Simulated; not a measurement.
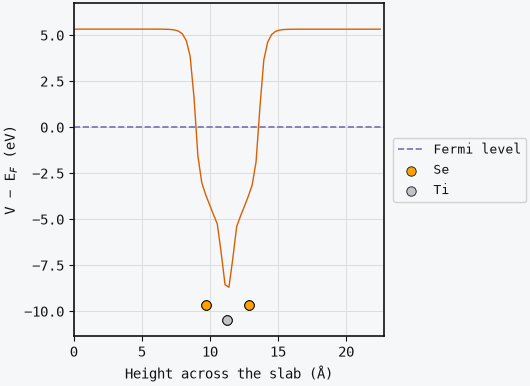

Plane-averaged electrostatic potential energy of an electron across the slab; circles at the bottom mark the heights of the atoms.

Input of the run:

```
crystal:
  lattice:
    - [6.9607709998, 0.0, 0.0]
    - [-3.4803854999, 6.0282045158, 0.0]
    - [0.0, 0.0, 22.7906732796]
  atoms:
    - { symbol: Se, position: [0.3333333333, 0.1666666667, 0.3510207839] }
    - { symbol: Se, position: [0.3333333333, 0.6666666667, 0.3510207839] }
    - { symbol: Se, position: [0.8333333333, 0.1666666667, 0.3510207839] }
    - { symbol: Se, position: [0.8333333333, 0.6666666667, 0.3510207839] }
    - { symbol: Ti, position: [0.001829922, -0.0003543416, 0.4197295016] }
    - { symbol: Ti, position: [-0.0014914802, 0.499167797, 0.4198338508] }
    - { symbol: Ti, position: [0.4998173993, 0.0008203916, 0.4195046364] }
    - { symbol: Ti, position: [0.4995787499, 0.5002643168, 0.4196979004] }
    - { symbol: Se, position: [0.1666359672, 0.3333086077, 0.4884781665] }
    - { symbol: Se, position: [0.1668532358, 0.8336112302, 0.4881384386] }
    - { symbol: Se, position: [0.6669970808, 0.3334172928, 0.4883944139] }
    - { symbol: Se, position: [0.6653411643, 0.8328620033, 0.4881779329] }
basis:
  ecutwfc: 420
kpoints:
  mp_grid: { grid: [3, 3, 1] }
hamiltonian:
  xc: pbe
  dispersion: d3bj
scf:
  occupations: { method: gaussian, width: 0.1 }
output:
  forces: true
  eigenvalues: true
  write_density: true
  volumetric_format: npy
efield:
  axis: 3
  dipole_correction: true
  ramp_width: 0.04
```

Run as:
```bash
dft run input.yaml --threads 4 --pin off --max-ram 12288MiB --backend cpu --events-out ev --progress --plain --runs-dir out
```

Question: What is the work function?

Answer: The work function is 5.33 eV, the same on both faces. The two vacuum levels agree, so the slab has no net dipole along its normal.

Question: How thick are slab and vacuum?

Answer: The outermost atoms are 3.1 Å apart, which leaves 19.7 Å of vacuum in a cell 22.8 Å high.

Timing: the PBE+D3(BJ) single point behind this (12 atoms in its input) took 8.4 s of wall time on 4 threads of Intel Xeon 6975P-C (Granite Rapids), with a peak memory of 2.1 GiB. The host was shared, so the time is rough. The program was a development build.
